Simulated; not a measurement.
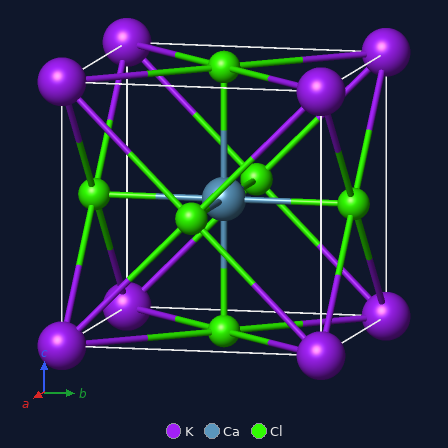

System: KCaCl₃, space group Pm-3m (No. 221). The picture shows the cell.

Structure:
```xyz
5
Lattice="5.3058 0.0000 0.0000 0.0000 5.3058 0.0000 0.0000 0.0000 5.3058" Properties=species:S:1:pos:R:3 pbc="T T T"
K     0.0000    0.0000    0.0000
Ca    2.6529    2.6529    2.6529
Cl    0.0000    2.6529    2.6529
Cl    2.6529    0.0000    2.6529
Cl    2.6529    2.6529    0.0000
```

How it was computed, with an electronic-structure code: one atom of a crystal moved along a line, all else fixed, by plane-wave density functional theory with PAW datasets, free energies less that of the undisturbed cell, pressure positive in compression; scalar-relativistic. Level: PBEsol, no spin polarisation.

- wave cutoff: 420 eV
- k mesh: 4×4×4
- occupations: Gaussian
- smearing width: 0.05 eV
- k shift: (0, 0, 0) (mesh steps)
- start: relaxed
- moved atom: 3
- direction: (1, 0, 0) (Cartesian unit vector)

The points at displacement −0.15, −0.05, 0.1 and 0.2 follow from computed ones by symmetry.

What does the calculation give for the energy change, force along the direction (sum over moved atoms) and pressure against displacement? The displacement takes the values −0.200, −0.150, −0.100, −0.050, 0.000, 0.025, 0.050, 0.075, 0.100, 0.125, 0.150, 0.175, 0.200 Å.

The energy rises on both sides of the starting structure, which is therefore the lowest of these points. The energy change is 0.1412 eV/cell at displacement −0.200 Å and 0.1412 eV/cell at 0.200 Å; the lowest computed point is at displacement 0.000 Å (0.0000 eV/cell), in a single well. The force along the direction (sum over moved atoms) falls from 1.49 eV/Å at displacement −0.200 Å to −1.49 eV/Å at 0.200 Å, and changes sign near 0.000 Å. The pressure goes from 0.554 GPa at displacement −0.200 Å to 0.554 GPa at 0.200 Å, not monotonically, with a low of −0.002 GPa at 0.000 Å. The harmonic force constant k (E = k x²/2 near the start) is 6.68 eV/Å².

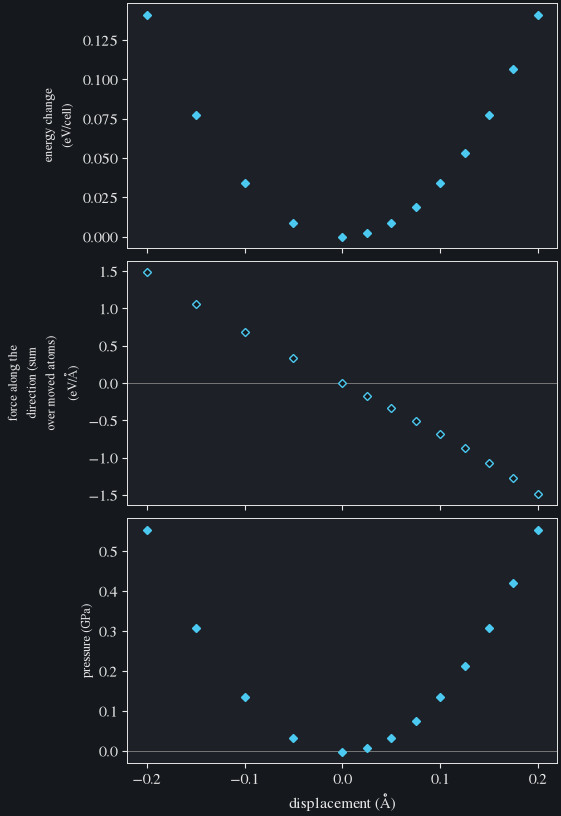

Timing: 9 of the runs behind this (PBEsol single point; inputs of 5 atoms) took 14 to 19 s of wall time each (median 16 s), on one thread of Intel Xeon at 2.5 GHz (Skylake/Cascade Lake). Launch command: `dft run input.yaml --threads 1 --pin off --max-ram 2560MiB --backend cpu --events-out ev --progress --plain --runs-dir out`. The hosts were shared, and the program was a development build.
